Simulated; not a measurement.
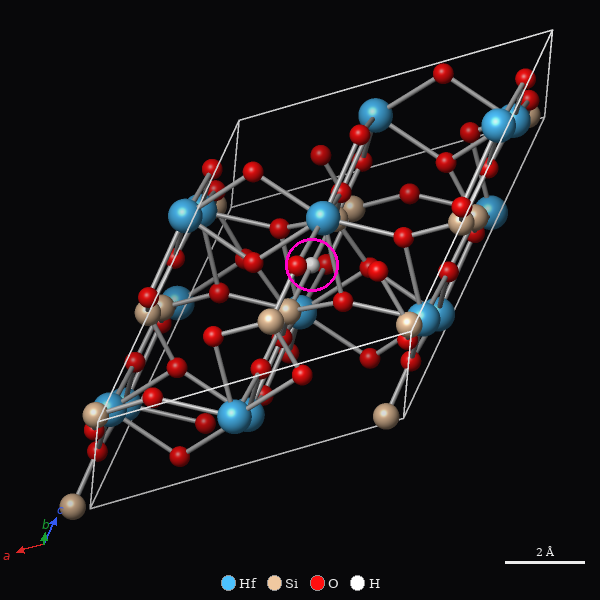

View from a general direction, drawn as a ball-and-stick model. The lines enclose the supercell; boundary atoms appear with their images. The host is HfSiO$_{4}$, in a cell of 48 sites, and the cell carries a charge of -1. A ring marks the defect's site.

> Identify the point defect.

An interstitial hydrogen atom. It is bonded to two Si in a linear arrangement at about 1.6 Å. Some metal-metal contacts may not be counted.

The atoms were relaxed in the host's cell with the program, DFT PBE, scalar-relativistic, plane waves, PAW.

The PBE relaxation behind this took 2.2 min (wall time) on 4 threads of Intel Xeon Platinum 8375C (Ice Lake). Shared machine; development build.
